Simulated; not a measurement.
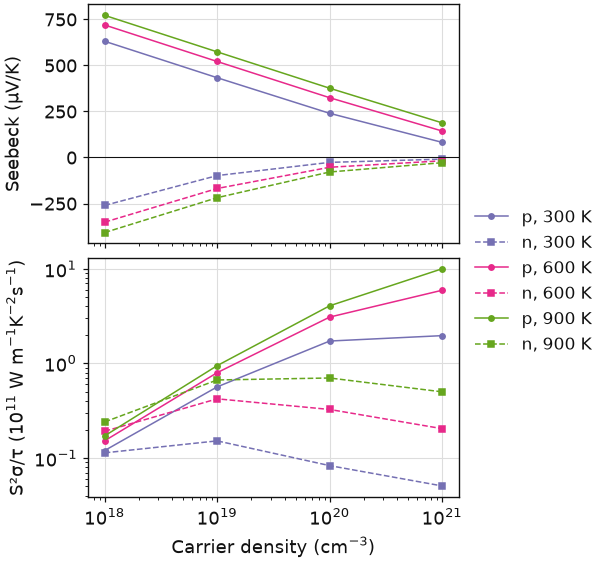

Seebeck coefficient and power factor over the relaxation time against doping (rigid bands, constant relaxation time). System: GaN, space group F-43m (No. 216), 2 atoms in the cell. Method: DFT PBEsol, scalar-relativistic, plane waves, PAW, no spin polarisation, 10×10×10 k mesh.

At 300 K and 10¹⁹ cm⁻³ the Seebeck coefficient is 433 μV/K for holes and −98 μV/K for electrons; the larger size for holes shows the larger density-of-states mass of the valence band. At 300 K it goes from 631 to 82 μV/K for holes and from −260 to −9 μV/K for electrons between 10¹⁸ cm⁻³ and 10²¹ cm⁻³, so its size falls as carriers are added. At 10¹⁹ cm⁻³ the hole value goes from 433 to 573 μV/K on heating to 900 K. The largest power factor over τ is for p type at 10²¹ cm⁻³ and 900 K, about 10 × 10¹¹ W m⁻¹ K⁻² s⁻¹.

The bands are interpolated from a finite k mesh, so the values are approximate.

The PBEsol single point behind this (2 atoms in its input) needed 2 min (wall time) on one thread of Intel Xeon Platinum 8488C (Sapphire Rapids), with a peak memory of 1 GiB. The host was shared, and the program was a development build.
